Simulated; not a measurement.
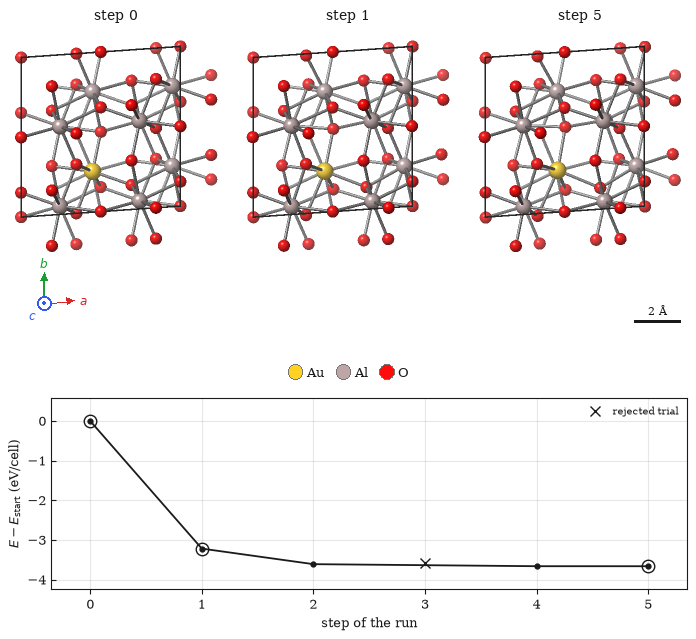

Frames of a relaxation of a defect cell of composition Al15AuO24, marked on the history of the run. A ball-and-stick model of the cell of the calculation (origin shifted), seen along the c axis.

All numbers below come from an electronic-structure code, DFT, PBE, plane-wave PAW, default files, scalar-relativistic.

The input:
```yaml
crystal:
  lattice:
    - [-4.7605, -2.7484759565, 4.3318666667]
    - [4.7605, -2.7484759565, 4.3318666667]
    - [0.0, 5.4969519129, 4.3318666667]
  atoms:
    - { symbol: Au, position: [0.35216, 0.35216, 0.35216] }
    - { symbol: Al, position: [0.85216, 0.85216, 0.35216] }
    - { symbol: Al, position: [0.85216, 0.35216, 0.85216] }
    - { symbol: Al, position: [0.35216, 0.85216, 0.85216] }
    - { symbol: Al, position: [0.14784, 0.14784, 0.14784] }
    - { symbol: Al, position: [0.64784, 0.64784, 0.14784] }
    - { symbol: Al, position: [0.64784, 0.14784, 0.64784] }
    - { symbol: Al, position: [0.14784, 0.64784, 0.64784] }
    - { symbol: Al, position: [0.64784, 0.64784, 0.64784] }
    - { symbol: Al, position: [0.14784, 0.14784, 0.64784] }
    - { symbol: Al, position: [0.14784, 0.64784, 0.14784] }
    - { symbol: Al, position: [0.64784, 0.14784, 0.14784] }
    - { symbol: Al, position: [0.85216, 0.85216, 0.85216] }
    - { symbol: Al, position: [0.35216, 0.35216, 0.85216] }
    - { symbol: Al, position: [0.35216, 0.85216, 0.35216] }
    - { symbol: Al, position: [0.85216, 0.35216, 0.35216] }
    - { symbol: O, position: [0.59666, 0.40334, 0.75] }
    - { symbol: O, position: [0.09666, 0.90334, 0.75] }
    - { symbol: O, position: [0.09666, 0.40334, 0.25] }
    - { symbol: O, position: [0.59666, 0.90334, 0.25] }
    - { symbol: O, position: [0.75, 0.59666, 0.40334] }
    - { symbol: O, position: [0.25, 0.09666, 0.40334] }
    - { symbol: O, position: [0.25, 0.59666, 0.90334] }
    - { symbol: O, position: [0.75, 0.09666, 0.90334] }
    - { symbol: O, position: [0.40334, 0.75, 0.59666] }
    - { symbol: O, position: [0.90334, 0.25, 0.59666] }
    - { symbol: O, position: [0.90334, 0.75, 0.09666] }
    - { symbol: O, position: [0.40334, 0.25, 0.09666] }
    - { symbol: O, position: [0.40334, 0.59666, 0.25] }
    - { symbol: O, position: [0.90334, 0.09666, 0.25] }
    - { symbol: O, position: [0.90334, 0.59666, 0.75] }
    - { symbol: O, position: [0.40334, 0.09666, 0.75] }
    - { symbol: O, position: [0.25, 0.40334, 0.59666] }
    - { symbol: O, position: [0.75, 0.90334, 0.59666] }
    - { symbol: O, position: [0.75, 0.40334, 0.09666] }
    - { symbol: O, position: [0.25, 0.90334, 0.09666] }
    - { symbol: O, position: [0.59666, 0.25, 0.40334] }
    - { symbol: O, position: [0.09666, 0.75, 0.40334] }
    - { symbol: O, position: [0.09666, 0.25, 0.90334] }
    - { symbol: O, position: [0.59666, 0.75, 0.90334] }
kpoints:
  mp_grid: { grid: [3, 3, 3] }
scf:
  occupations: { method: fermi_dirac, width: 0.01 }
hamiltonian:
  xc: pbe
  pseudopotentials: { kind: paw }
output:
  forces: true
  stress: true
  populations: true
  efg:
    quadrupole_moments_barn: { Au: 0.547, Al: 0.1466, O: -0.02558 }
    contact_densities: true
relax:
  f_tol: 0.03
  max_steps: 40
```

Command:
```bash
dft run input.yaml --threads 1 --pin off --max-ram 3072MiB --backend cpu --events-out ev --progress --plain --runs-dir out
```

Question: What happens along the run?

Answer: Over 4 accepted moves (5 points after the start) the energy falls by 3.660 eV per cell of the calculation. Largest force component: 7.2 eV/Å at the start, 0.012 eV/Å at the end. The line search rejected the trial step at point 3 of the run, counted from 0. The largest moves, 0.24 Å, are those of O29, O33 and O37. O29 goes roughly along [0 3 −2]. By element the largest moves are O 0.24 Å, Au 0.09 Å, Al 0.06 Å. The cell stays as it was. Some distances before and after: Au1–O19 1.973 → 2.190 Å, Au1–O29 1.854 → 2.054 Å, Al14–O33 1.973 → 1.857 Å, Al6–O27 1.973 → 1.911 Å. Among the angles between lasting bonds that change: Al6–O29–Al11 132.2° → 142.2°, O22–Al10–O33 86.4° → 96.0°, Au1–O29–Al15 132.2° → 123.8°. Cost: 110 s on 1 thread of Intel(R) Xeon(R) 6975P-C (Granite Rapids) (shared host), peak memory 0.86 GiB. From step 0 to 1: O atoms move most (0.15 Å), energy −3.216 eV per cell of the calculation. From step 1 to 5: O atoms move most (0.09 Å), energy −0.444 eV per cell of the calculation.

Limits of the set-up: the periodic images lie only 7.0 Å apart, so the values are limited by the cell's size.
